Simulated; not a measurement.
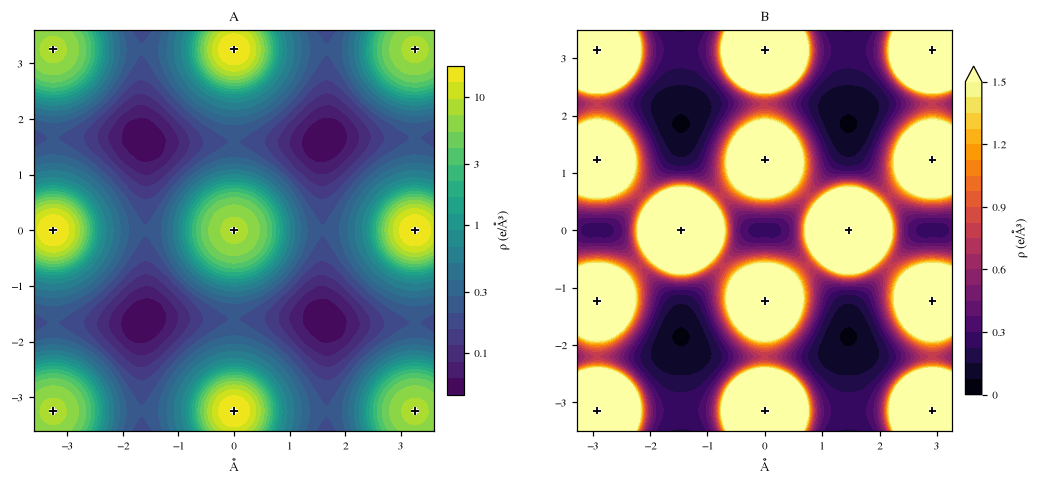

The valence pseudo-density of 2 systems, each on a plane through atoms (crosses mark nuclei in the plane).

Level of theory: DFT PBE, scalar-relativistic, plane waves, PAW.

System 1: CrO₂, the (11̄0) plane of the conventional cell. Space group P4₂/mnm; spin-polarised.

```
CELL_PARAMETERS angstrom
4.44435 0.00000 0.00000
0.00000 4.44435 0.00000
0.00000 0.00000 2.92099
ATOMIC_POSITIONS crystal
Cr 0.00000 0.00000 0.00000
Cr 0.50000 0.50000 0.50000
O 0.30359 0.30359 0.00000
O 0.19641 0.80359 0.50000
O 0.69641 0.69641 0.00000
O 0.80359 0.19641 0.50000
```

System 2: BiTe, the (100) plane of the conventional cell. Space group Fm-3m; computed without spin polarisation.

> Which map belongs to which system?

Panel A is system 2, BiTe: the plane holds Bi and Te. Bi–Te (3.25 Å): ρ is about 0.21 e/Å³ halfway. Panel B is system 1, CrO₂: the plane holds Cr and O. Cr–O (1.91 Å): ρ at the midpoint is about 0.75 e/Å³.

Timing: of two timed runs behind this (PBE cell relaxation; inputs of 2 to 6 atoms), the shorter took 4.2 s of wall time and the longer 54 s, on 2 to 4 threads of AMD EPYC 7R13 (Zen 3) or AMD EPYC 9R45 (Zen 5). The hosts were shared with other jobs. The program was a development build.
